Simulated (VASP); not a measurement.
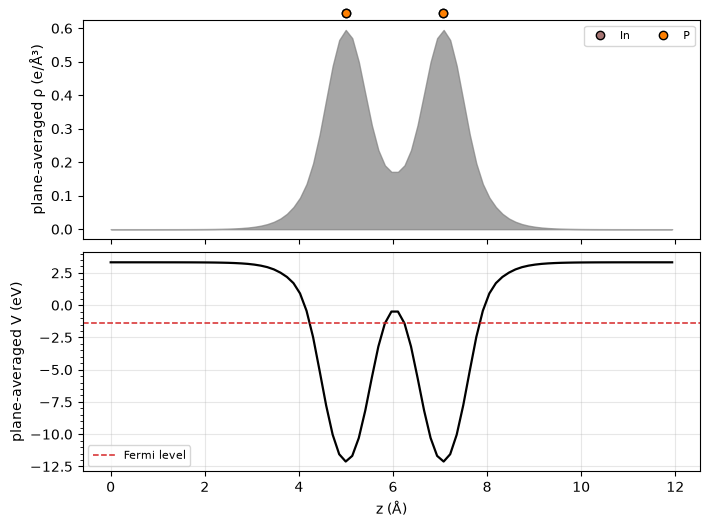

*InP (slab). Plane average of the electrostatic potential (local pseudopotential plus Hartree) felt by an electron and of the valence electron density across the slab. Circles mark the heights of the atoms.*

Not relaxed (largest force 1.2 eV/Å).

Theory: VASP 6.6.1, Kohn-Sham DFT of a periodic cell, LDA, VASP PAW LDA potentials, recommended.

The density is the valence pseudo-density of a PAW calculation; it isn't the true density close to the nuclei.

### How far above the Fermi level of the calculation is the vacuum level?

4.7 eV. The slab has a gap, so where the Fermi level lies in it, or at its edge, is a convention, and this isn't a work function in the metallic sense.

### How thick is the slab, and how wide the vacuum?

The outermost nuclei are 2.1 Å apart, in 2 atomic planes; the rest of the cell's height, 10.0 Å, is vacuum.

Timing: the VASP run behind this took 11 s on 2 MPI ranks of Intel Xeon Platinum 8375C (Ice Lake). The command was `mpirun -np 2 vasp_std > vasp.out`. The host was shared, so the time is rough.
